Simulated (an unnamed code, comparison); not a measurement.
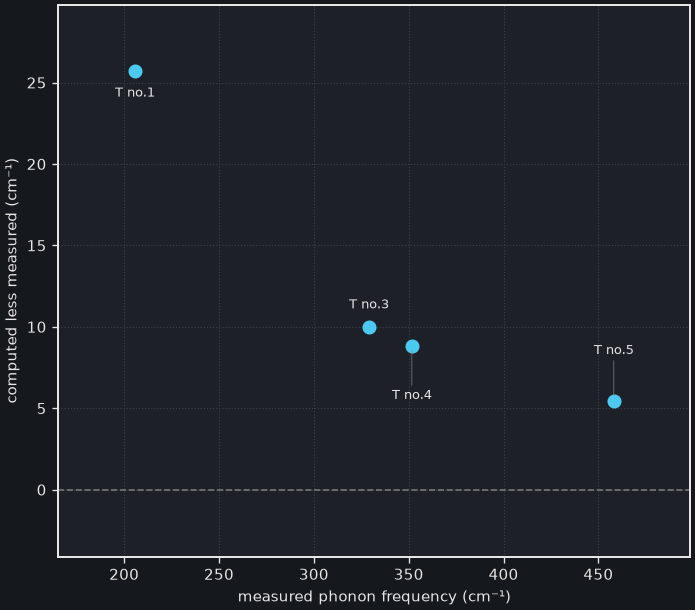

**Figure.** Comparison of calculated and measured values of the phonon frequency for FeSi (cubic FeSi (B20)), space group P2_13 (No. 198). The deviations are plotted against the measured values.

The measurement: far-infrared ellipsometry; bulk crystal.

Where a cell is printed it is the start; the values come from the cell relaxed at the level named.

The mean deviation, computed less measured, is 12.5 cm⁻¹ and the mean absolute deviation 12.5 cm⁻¹; every computed value is too high. The largest miss is that of T no.1: 231.4 computed against 205.7 cm⁻¹ measured. The values, computed (measured): T no.1 231.4 (205.7); T no.3 339.1 (329.1); T no.4 360.5 (351.7); T no.5 463.6 (458.1).

Calculation (unnamed code): density functional and related methods for the ideal system with static nuclei, beside a published experiment.

```
                setting   value
measurement temperature    11 K
                 method     PBE
            wave cutoff  420 eV
                 k mesh   8x8x8
```

Cell as given: a = 4.551 Å, b = 4.551 Å, c = 4.551 Å, α = 90.00°, β = 90.00°, γ = 90.00°; 8 atoms.

Keep in mind: about the measurement of T no.5: phonon lies close to the direct absorption edge; may be shifted and asymmetric by electron-phonon coupling; same transverse T mode, the highest of the symmetry in both; the measured one may be shifted slightly by electron-phonon coupling.

Notes kept with the whole set of runs made for this paper; some concern runs or levels that aren't shown here:
- Levels with a program named in square brackets are cheap methods (force fields, semi-empirical and tight-binding models, small bases), run as shipped; force fields were fitted by their makers to measured properties of such substances, so their agreement is no prediction.
- The PBE, cutoff lowered to 240 eV run 'relax cell and atoms' ended as not converged.
- Functionals with unscreened exact exchange ran on a coarse mesh, on which their gaps converge slowly.
- The levels marked 'coarse k mesh' or 'cutoff lowered' are unconverged on purpose, to show what the saving costs.
- A check of the database entry that serves as start cell says: an axis about 1.4 % long against later determinations. It is no reference to that extent; relaxed levels don't depend on it.

Cost: 19 of the runs behind this (unnamed code) took 3.7 s to 12 min of wall time each (median 65 s), on 1 to 4 threads of Arm Neoverse V1 or Arm Neoverse V2 (where recorded). For example: PBE band structure (8 atoms), 7 s on 4 threads; PBE cell relaxation (2 runs, 8 atoms), 11 to 25 s each on 1 to 2 threads; PBE+D3(BJ) cell relaxation (8 atoms), 53 s on 2 threads; PBE single point (2 runs, 8 atoms), 65 s to 3.2 min each on 1 to 4 threads; PBE phonon run (2 runs), 62 s to 4.6 min each on 1 to 2 threads. This isn't a like-for-like benchmark. Some hosts were shared, so the times are rough. The unnamed code was a development build.
